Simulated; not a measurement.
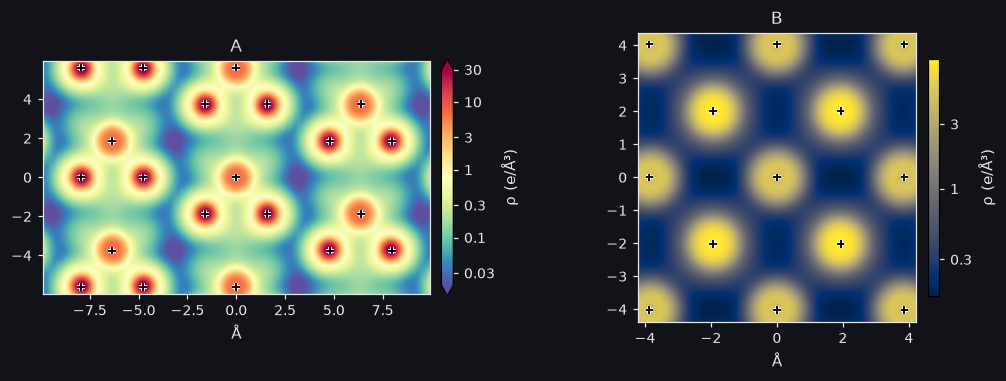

The valence electron density of 2 systems, each on a plane through atoms (crosses mark nuclei in the plane).

Level of theory: DFT, LDA, PAW with the program's default frozen-core files, scalar-relativistic.

System 1: MoSe$_{2}$, the (110) plane of the conventional cell. Space group R3m; not relaxed (largest force 1.3 eV/Å); computed pressure about 6 GPa in this cell; computed without spin polarisation.

```yaml
crystal:
  lattice:
    - [3.24751, 0.00000, 0.00000]
    - [-1.62375, 2.81243, 0.00000]
    - [0.00000, 0.00000, 19.12991]
  atoms:
    - { symbol: Mo, position: [0.66667, 0.33333, 0.00003] }
    - { symbol: Mo, position: [0.33333, 0.66667, 0.33337] }
    - { symbol: Mo, position: [0.00000, 0.00000, 0.66670] }
    - { symbol: Se, position: [0.00000, 0.00000, 0.25037] }
    - { symbol: Se, position: [0.66667, 0.33333, 0.58370] }
    - { symbol: Se, position: [0.33333, 0.66667, 0.91703] }
    - { symbol: Se, position: [0.33333, 0.66667, 0.08337] }
    - { symbol: Se, position: [0.00000, 0.00000, 0.41670] }
    - { symbol: Se, position: [0.66667, 0.33333, 0.75003] }
```

System 2: NbIr, the (11̄0) plane of the conventional cell. Space group P4/mmm; computed pressure about −7 GPa in this cell; computed without spin polarisation.

```
Nb Ir
1.0
     2.84800    0.00000    0.00000
     0.00000    2.84800    0.00000
     0.00000    0.00000    3.86300
Nb Ir
1 1
Direct
  0.50000 0.50000 0.50000
  0.00000 0.00000 0.00000
```

Which map belongs to which system?

Panel A is system 1, MoSe$_{2}$: the plane holds Mo and Se. Mo–Se (2.46 Å): the density is about 0.6 e/Å³ at the midpoint. Panel B is system 2, NbIr: the plane holds Nb and Ir. Nb–Ir (2.79 Å): ρ is about 0.36 e/Å³ halfway.

Of two timed runs behind this (inputs of 2 to 3 atoms), the shorter took 12 s of wall time and the longer 30 s, on one thread of AMD EPYC 9R45 (Zen 5) or Intel Xeon Platinum 8488C (Sapphire Rapids). Launch command of the longer: `dft run input.yaml --threads 1 --pin off --max-ram 6144MiB --backend cpu --events-out ev --progress --plain --runs-dir out`. The hosts were shared, so the times are rough. The program was a development build.
